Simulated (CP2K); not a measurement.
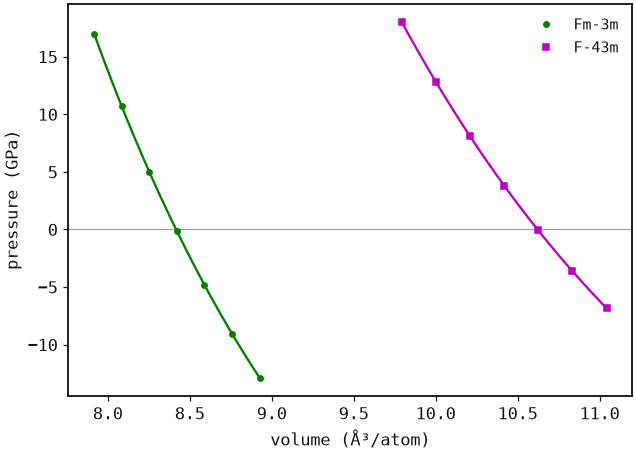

Computed with CP2K 2026.2: DFT in Gaussian orbitals with a plane-wave density, no spin polarisation; energies at scaled volumes of the given cell, shape and fractions fixed, counted from the fit's minimum, third-order Birch-Murnaghan fit. Level: PBE.

occupations Fermi–Dirac; smearing width 0.05 eV; potentials GTH PBE with UZH TZVP basis; density cutoff 6123 eV.

**Figure.** Pressure against volume, with one curve for each structure, for AlN.

Settings that differ: Fm-3m: k mesh 11×11×11; F-43m: k mesh 10×10×10.

The fitted equilibrium volumes, smallest first, are Fm-3m 8.416, F-43m 10.620 Å³/atom. The fitted bulk moduli, smallest first, are F-43m 190.9, Fm-3m 245.6 GPa. For Fm-3m, the pressure falls from 17.00 GPa at volume 7.9161 Å³/atom to −12.90 GPa at 8.9267 Å³/atom, and changes sign near 8.42 Å³/atom. For F-43m, the pressure falls from 18.02 GPa at volume 9.79 Å³/atom to −6.85 GPa at 11.04 Å³/atom, and changes sign near 10.62 Å³/atom.

Timing: of two timed runs behind this (PBE equation of state; inputs of 2 atoms), the shorter took 5.9 min of wall time and the longer 8.6 min, on one thread of Arm Neoverse V2 or Intel Xeon Platinum 8488C (Sapphire Rapids). The hosts were shared, so the times are rough.
